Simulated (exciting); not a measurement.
# Re (Fm-3m) in exciting: a series of runs, part 2 of 3

exciting sodium. Earlier steps stand in the parts before.

### Step 3. Density of states, PW91, collinear spin, ferromagnetic start

Input file input.xml:

```xml
<input>
  <title>Re</title>
  <structure speciespath="./" tshift="false">
    <crystal scale="1.88972612463">
      <basevect>0.000000000000 1.975000000000 1.975000000000</basevect>
      <basevect>1.975000000000 0.000000000000 1.975000000000</basevect>
      <basevect>1.975000000000 1.975000000000 0.000000000000</basevect>
    </crystal>
    <species speciesfile="Re.xml" rmt="2.3">
      <atom coord="0.000000000000 0.000000000000 0.000000000000" bfcmt="0 0 -8"/>
    </species>
  </structure>
  <groundstate do="fromscratch" ngridk="12 12 12" rgkmax="8" gmaxvr="14" lmaxapw="10" lmaxmat="10" lmaxvr="8" stype="Fermi Dirac" swidth="0.00183747" nempty="20" ValenceRelativity="iora*" epsengy="1e-05" epspot="1e-05" maxscl="90" outputlevel="high">
    <libxc exchange="XC_GGA_X_PW91" correlation="XC_GGA_C_PW91"/>
    <spin reducebf="0.5"/>
  </groundstate>
  <properties>
    <dos nwdos="200" winddos="-0.3 0.3" inttype="tetra" ngrdos="100" nsmdos="2" lmirep="true"/>
  </properties>
</input>
```

Potentials or basis: all-electron LAPW+lo, shipped species files, valence relativity iora*.

The run is started by

```sh
$ OMP_NUM_THREADS=1 exciting_smp
```

INFO.OUT:

```text
================================================================================
EXCITING SODIUM started
[... 10 lines left out ...]

 Lattice vectors (cartesian) :
      0.0000000000      3.7322090961      3.7322090961
      3.7322090961      0.0000000000      3.7322090961
      3.7322090961      3.7322090961      0.0000000000

 Reciprocal lattice vectors (cartesian) :
     -0.8417515130      0.8417515130      0.8417515130
      0.8417515130     -0.8417515130      0.8417515130
      0.8417515130      0.8417515130     -0.8417515130

 Unit cell volume                           :     103.9747528408
 Brillouin zone volume                      :       2.3856773559

 Species :    1 (Re)
     parameters loaded from                 :    Re.xml
     name                                   :    rhenium
     nuclear charge                         :     -75.00000000
     electronic charge                      :      75.00000000
     atomic mass                            :  339434.59610000
     muffin-tin radius                      :       2.30000000
     # of radial points in muffin-tin       :     450

     atomic positions (lattice) :
       1 :   0.00000000  0.00000000  0.00000000

     magnetic fields (cartesian) :
       1 :   0.00000000  0.00000000 -8.00000000

 Total number of atoms per unit cell        :       1

 Spin treatment                             :    spin-polarised
 Global magnetic field (cartesian) :        0.00000000   0.00000000   0.00000000
 collinear magnetisation in z-direction

 Number of Bravais lattice symmetries       :      48
 Number of crystal symmetries               :      48

 k-point grid                               :      12   12   12
 Total number of k-points                   :      72
 k-point set is reduced with crystal symmetries

 R^MT_min * |G+k|_max (rgkmax)              :       8.00000000
 Species with R^MT_min                      :       1 (Re)
 Maximum |G+k| for APW functions            :       3.47826087
 Maximum |G| for potential and density      :      14.00000000
 Polynomial order for pseudochg. density    :       9

 G-vector grid sizes                        :      24    24    24
 Total number of G-vectors                  :    4909

 Maximum angular momentum used for
     APW functions                          :      10
     computing H and O matrix elements      :      10
     potential and density                  :       8
     inner part of muffin-tin               :       2

 Total nuclear charge                       :     -75.00000000
 Total electronic charge                    :      75.00000000
 Total core charge                          :      46.00000000
 Total valence charge                       :      29.00000000

 Effective Wigner radius, r_s               :       0.69171311

 Number of empty states                     :      20
 Total number of valence states             :      70

 Maximum Hamiltonian size                   :     107
 Maximum number of plane-waves              :      80
 Total number of local-orbitals             :      27

 Exchange-correlation type                  :     100
     libxc; exchange: Perdew & Wang 91; correlation: Perdew & Wang 91 (see libxc for references)

 Smearing scheme                            :    Fermi-Dirac
[... 9 lines left out ...]
* Groundstate module started                                                   *
********************************************************************************
 Output level for this task is set to high

++++++++++++++++++++++++++++++++++++++++++++++++++++++++++++++++++++++++++++++++
[... 5 lines left out ...]
+ SCF iteration number :    1                                                  +
++++++++++++++++++++++++++++++++++++++++++++++++++++++++++++++++++++++++++++++++
 Total energy                               :    -16706.64491241
 _______________________________________________________________
 Fermi energy                               :         0.58132965
 Kinetic energy                             :     18917.47641592
 Coulomb energy                             :    -35289.40674976
 Exchange energy                            :      -329.78362883
 Correlation energy                         :        -4.93094974
 No external B-field energy in total energy
 Sum of eigenvalues                         :    -10228.44609080
 Effective potential energy                 :    -29145.92250672
 Coulomb potential energy                   :    -28708.36920554
 xc potential energy                        :      -437.54567097
 xc effective B-field energy                :        -0.00093242
 External B-field energy                    :         0.00000000
 Non-physical muffin-tin B-field energy     :        -0.00669778
 Hartree energy                             :      5192.30370024
 Electron-nuclear energy                    :    -39092.97660603
 Nuclear-nuclear energy                     :     -1388.73384398
 Madelung energy                            :    -20935.22214699
 Core-electron kinetic energy               :         0.00000000

 DOS at Fermi energy (states/Ha/cell)       :        29.55036893

 Electron charges :
     core                                   :        46.00000000
     core leakage                           :         0.00000295
     valence                                :        29.00000000
     interstitial                           :         2.73494182
     charge in muffin-tin spheres :
                  atom     1    Re          :        72.26505818
     total charge in muffin-tins            :        72.26505818
     total charge                           :        75.00000000
[... 598 lines left out ...]
 Electron charges :
     core                                   :        46.00000000
     core leakage                           :         0.00000283
     valence                                :        29.00000000
     interstitial                           :         2.62862063
     charge in muffin-tin spheres :
                  atom     1    Re          :        72.37137937
     total charge in muffin-tins            :        72.37137937
     total charge                           :        75.00000000

 Moments :
     interstitial                           :         0.00000585
     moment in muffin-tin spheres :
                  atom     1    Re          :         0.00006475
     total moment in muffin-tins            :         0.00006475
     total moment                           :         0.00007060

 RMS change in effective potential (target) :  0.867086E-07  ( 0.100000E-04)
 Absolute change in total energy   (target) :  0.606617E-05  ( 0.100000E-04)
 Charge distance                   (target) :  0.337540E-08  ( 0.100000E-04)

++++++++++++++++++++++++++++++++++++++++++++++++++++++++++++++++++++++++++++++++
| Convergency criteria checked for the last 2 iterations                       +
| Convergence targets achieved. Performing final SCF iteration                 +
++++++++++++++++++++++++++++++++++++++++++++++++++++++++++++++++++++++++++++++++
 Total energy                               :    -16719.68778428
 _______________________________________________________________
 Fermi energy                               :         0.54375896
 Kinetic energy                             :     18907.73609799
 Coulomb energy                             :    -35292.52125186
 Exchange energy                            :      -329.97113947
 Correlation energy                         :        -4.93149095
 No external B-field energy in total energy
 Sum of eigenvalues                         :    -10234.57343165
 Effective potential energy                 :    -29142.30952964
 Coulomb potential energy                   :    -28704.51077498
 xc potential energy                        :      -437.79875466
 xc effective B-field energy                :        -0.00000000
 External B-field energy                    :         0.00000000
 Non-physical muffin-tin B-field energy     :        -0.00000000
 Hartree energy                             :      5199.27663290
 Electron-nuclear energy                    :    -39103.06404078
 Nuclear-nuclear energy                     :     -1388.73384398
 Madelung energy                            :    -20940.26586437
 Core-electron kinetic energy               :         0.00000000

 DOS at Fermi energy (states/Ha/cell)       :        18.29508058

 Electron charges :
     core                                   :        46.00000000
     core leakage                           :         0.00000283
     valence                                :        29.00000000
     interstitial                           :         2.62862066
     charge in muffin-tin spheres :
                  atom     1    Re          :        72.37137934
     total charge in muffin-tins            :        72.37137934
     total charge                           :        75.00000000

 Moments :
     interstitial                           :         0.00000299
     moment in muffin-tin spheres :
                  atom     1    Re          :         0.00003307
     total moment in muffin-tins            :         0.00003307
     total moment                           :         0.00003606

++++++++++++++++++++++++++++++++++++++++++++++++++++++++++++++++++++++++++++++++
[... 9 lines left out ...]
| EXCITING SODIUM stopped                                                      =
================================================================================
```

Wall time 2 min (1 thread of Arm Neoverse V1, shared host); peak memory 0.1 GiB.

Results:

- Band gap on the k mesh: none (metal or under the smearing width)
- Net moment: 0.00 μB per cell
- All electrons inside the program's atomic spheres: Re 72.37 (radii Re 2.3 bohr)

Levels at points of the mesh, in eV from the Fermi level:
Spin up:
```csv
k point,band 12,band 13,band 14,band 15,band 16,band 17,band 18,band 19
"(0.00, 0.00, 0.00)",-9.77,-1.78,-1.78,-1.78,1.20,1.20,13.22,18.62
"(0.50, 0.00, 0.00)",-6.53,-1.97,-1.97,0.25,3.59,3.59,9.37,12.85
"(0.50, 0.50, 0.00)",-6.41,-5.58,2.69,3.54,4.30,4.30,11.82,11.82
```
Spin down:
```
           k point  band 12  band 13  band 14  band 15  band 16  band 17  band 18  band 19
(0.00, 0.00, 0.00)    -9.77    -1.78    -1.78    -1.78     1.20     1.20    13.22    18.62
(0.50, 0.00, 0.00)    -6.53    -1.97    -1.97     0.25     3.59     3.59     9.37    12.85
(0.50, 0.50, 0.00)    -6.41    -5.58     2.69     3.54     4.30     4.30    11.82    11.82
```

States per cell in windows of 1 eV (zero at the Fermi level; states under -8 eV left out):
```csv
from (eV),up,down,Re1 d,Re1 d down,Re1 p down,Re1 p,Re1 s,Re1 s down
-8.0,0.07,0.07,0.00,0.00,0.00,0.00,0.02,0.02
-7.0,0.22,0.22,0.06,0.06,0.01,0.01,0.04,0.04
-6.0,0.47,0.47,0.21,0.21,0.01,0.01,0.05,0.05
-5.0,0.45,0.45,0.25,0.25,0.01,0.01,0.02,0.02
-4.0,0.47,0.47,0.27,0.27,0.02,0.02,0.00,0.00
-3.0,0.66,0.66,0.39,0.39,0.03,0.03,0.01,0.01
-2.0,0.68,0.68,0.44,0.44,0.03,0.03,0.01,0.01
-1.0,0.42,0.42,0.28,0.28,0.02,0.02,0.00,0.00
0.0,0.48,0.48,0.35,0.35,0.01,0.01,0.00,0.00
1.0,0.37,0.37,0.29,0.29,0.01,0.01,0.00,0.00
2.0,0.42,0.42,0.36,0.36,0.01,0.01,0.00,0.00
3.0,0.54,0.54,0.48,0.48,0.01,0.01,0.00,0.00
4.0,0.19,0.19,0.15,0.15,0.01,0.01,0.00,0.00
5.0,0.16,0.16,0.10,0.10,0.01,0.01,0.01,0.01
6.0,0.17,0.17,0.08,0.08,0.02,0.02,0.02,0.02
7.0,0.14,0.14,0.05,0.05,0.01,0.01,0.02,0.02
```

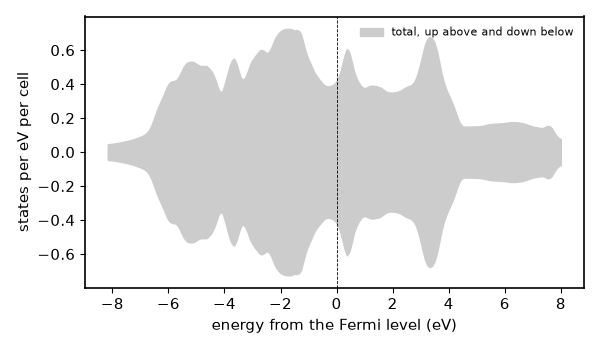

Density of states, up to where the computed bands end.

The run has no spin-orbit coupling, so splittings on Re are missing.

### Step 4. Equation of state, APBE, collinear spin, ferromagnetic start, 14.48 Å³/atom (volume scaled by 0.94)

Input file input.xml:

```xml
<input>
  <title>Re</title>
  <structure speciespath="./" tshift="false">
    <crystal scale="5.1703933305">
      <basevect>0.000000000000 0.707106781181 0.707106781181</basevect>
      <basevect>0.707106781181 0.000000000000 0.707106781181</basevect>
      <basevect>0.707106781181 0.707106781181 0.000000000000</basevect>
    </crystal>
    <species speciesfile="Re.xml" rmt="2.3">
      <atom coord="0.000000000000 0.000000000000 0.000000000000" bfcmt="0 0 -8"/>
    </species>
  </structure>
  <groundstate do="fromscratch" ngridk="8 8 8" rgkmax="9" gmaxvr="20" lmaxapw="10" lmaxmat="10" lmaxvr="8" stype="Fermi Dirac" swidth="0.00499791" nempty="20" ValenceRelativity="iora*" epsengy="1e-05" epspot="1e-05" maxscl="90" outputlevel="normal" cfdamp="0.3">
    <libxc exchange="XC_GGA_X_APBE" correlation="XC_GGA_C_APBE"/>
    <spin reducebf="0.5"/>
  </groundstate>
</input>
```

Potentials or basis: all-electron LAPW+lo, shipped species files, valence relativity iora*.

The run is started by

```sh
$ OMP_NUM_THREADS=1 exciting_smp
```

INFO.OUT:

```text
================================================================================
EXCITING SODIUM started
[... 10 lines left out ...]

 Lattice vectors (cartesian) :
      0.0000000000      3.6560201854      3.6560201854
      3.6560201854      0.0000000000      3.6560201854
      3.6560201854      3.6560201854      0.0000000000

 Reciprocal lattice vectors (cartesian) :
     -0.8592930275      0.8592930275      0.8592930275
      0.8592930275     -0.8592930275      0.8592930275
      0.8592930275      0.8592930275     -0.8592930275

 Unit cell volume                           :      97.7362676675
 Brillouin zone volume                      :       2.5379546341
[... 84 lines left out ...]
 Coulomb energy                             :    -35290.29608450
 Exchange energy                            :      -330.65391320
 Correlation energy                         :        -4.33655417
 No external B-field energy in total energy
[... 541 lines left out ...]
 RMS change in effective potential (target) :  0.645323E-07  ( 0.100000E-04)
 Absolute change in total energy   (target) :  0.302331E-06  ( 0.100000E-04)
 Charge distance                   (target) :  0.121191E-09  ( 0.100000E-04)

++++++++++++++++++++++++++++++++++++++++++++++++++++++++++++++++++++++++++++++++
| Convergency criteria checked for the last 2 iterations                       +
| Convergence targets achieved. Performing final SCF iteration                 +
++++++++++++++++++++++++++++++++++++++++++++++++++++++++++++++++++++++++++++++++
 Total energy                               :    -16719.92191828
 _______________________________________________________________
 Fermi energy                               :         0.61536928
 Kinetic energy                             :     18909.02583848
 Coulomb energy                             :    -35293.76297666
 Exchange energy                            :      -330.84837485
 Correlation energy                         :        -4.33640524
 No external B-field energy in total energy
[... 13 lines left out ...]
 Moments :
     interstitial                           :         0.00000136
     moment in muffin-tin spheres :
                  atom     1    Re          :         0.00000976
     total moment in muffin-tins            :         0.00000976
     total moment                           :         0.00001112

++++++++++++++++++++++++++++++++++++++++++++++++++++++++++++++++++++++++++++++++
[... 12 lines left out ...]
| EXCITING SODIUM stopped                                                      =
================================================================================
```

EVALCORE.OUT:

```text
Species :    1 (Re), atom :    1
 n =  1, l =  0, k =  1 :   -2629.535956
 n =  2, l =  0, k =  1 :   -454.9317365
 n =  2, l =  1, k =  1 :   -435.2006927
 n =  2, l =  1, k =  2 :   -382.2716267
 n =  3, l =  0, k =  1 :   -104.7146125
 n =  3, l =  1, k =  1 :   -95.92232694
 n =  3, l =  1, k =  2 :   -84.42628650
 n =  3, l =  2, k =  2 :   -69.69173644
 n =  3, l =  2, k =  3 :   -67.19704157
 n =  4, l =  0, k =  1 :   -21.22820471
 n =  4, l =  1, k =  1 :   -17.56099699
 n =  4, l =  1, k =  2 :   -14.88038438
 n =  4, l =  2, k =  2 :   -8.867826422
 n =  4, l =  2, k =  3 :   -8.372569806
```

Wall time 85 s (1 thread of Arm Neoverse V1, shared host); peak memory 0.12 GiB.

Results:

- Free energy: -454972.3124 eV
- Band gap on the k mesh: none (metal or under the smearing width)
- Net moment: 0.00 μB per cell
- All electrons inside the program's atomic spheres: Re 72.49 (radii Re 2.3 bohr)
- Density of states at the Fermi level: 0.93 states/eV per cell

Caveat: the log's total energy holds no entropy term; the free energy is that total less TS from the occupations.

### Step 5. Equation of state, APBE, collinear spin, ferromagnetic start, 14.79 Å³/atom (volume scaled by 0.96)

input.xml: that of step 4 with these lines changed.

```diff
@@ -3,6 +3,6 @@
   <structure speciespath="./" tshift="false">
-    <crystal scale="5.1703933305">
-      <basevect>0.000000000000 0.707106781181 0.707106781181</basevect>
-      <basevect>0.707106781181 0.000000000000 0.707106781181</basevect>
-      <basevect>0.707106781181 0.707106781181 0.000000000000</basevect>
+    <crystal scale="5.2068057508">
+      <basevect>0.000000000000 0.707106781182 0.707106781182</basevect>
+      <basevect>0.707106781182 0.000000000000 0.707106781182</basevect>
+      <basevect>0.707106781182 0.707106781182 0.000000000000</basevect>
     </crystal>
```

The run is started by

```sh
$ OMP_NUM_THREADS=1 exciting_smp
```

Wall time 75 s (1 thread of Arm Neoverse V1, shared host); peak memory 0.12 GiB.

Results (log left out):

```yaml
Free_energy: -454972.3379 eV
Band_gap_on_the_k_mesh: none (metal or under the smearing width)
Net_moment: 0.00 μB per cell
All_electrons_inside_the_program's_atomic_spheres: Re 72.45 (radii Re 2.3 bohr)
Density_of_states_at_the_Fermi_level: 0.97 states/eV per cell
```

Caveat: the log's total energy holds no entropy term; the free energy is that total less TS from the occupations.

### Step 6. Equation of state, APBE, collinear spin, ferromagnetic start, 15.10 Å³/atom (volume scaled by 0.98)

input.xml: that of step 5 with these lines changed.

```diff
@@ -3,6 +3,6 @@
   <structure speciespath="./" tshift="false">
-    <crystal scale="5.2068057508">
-      <basevect>0.000000000000 0.707106781182 0.707106781182</basevect>
-      <basevect>0.707106781182 0.000000000000 0.707106781182</basevect>
-      <basevect>0.707106781182 0.707106781182 0.000000000000</basevect>
+    <crystal scale="5.2427158906">
+      <basevect>0.000000000000 0.707106781191 0.707106781191</basevect>
+      <basevect>0.707106781191 0.000000000000 0.707106781191</basevect>
+      <basevect>0.707106781191 0.707106781191 0.000000000000</basevect>
     </crystal>
```

Potentials or basis: all-electron LAPW+lo, shipped species files, valence relativity iora*.

The run is started by

```sh
$ OMP_NUM_THREADS=1 exciting_smp
```

Run time: 85 s. Hardware: 1 thread of Arm Neoverse V1, shared host; peak memory 0.12 GiB.

The run converged. Its results:

| Property | Result |
| --- | --- |
| Free energy | -454972.3494 eV |
| Band gap on the k mesh | none (metal or under the smearing width) |
| Net moment | 0.00 μB per cell |
| All electrons inside the program's atomic spheres | Re 72.41 (radii Re 2.3 bohr) |
| Density of states at the Fermi level | 1.01 states/eV per cell |

Caveat: the log's total energy holds no entropy term; the free energy is that total less TS from the occupations.

[end of part 2 of 3]
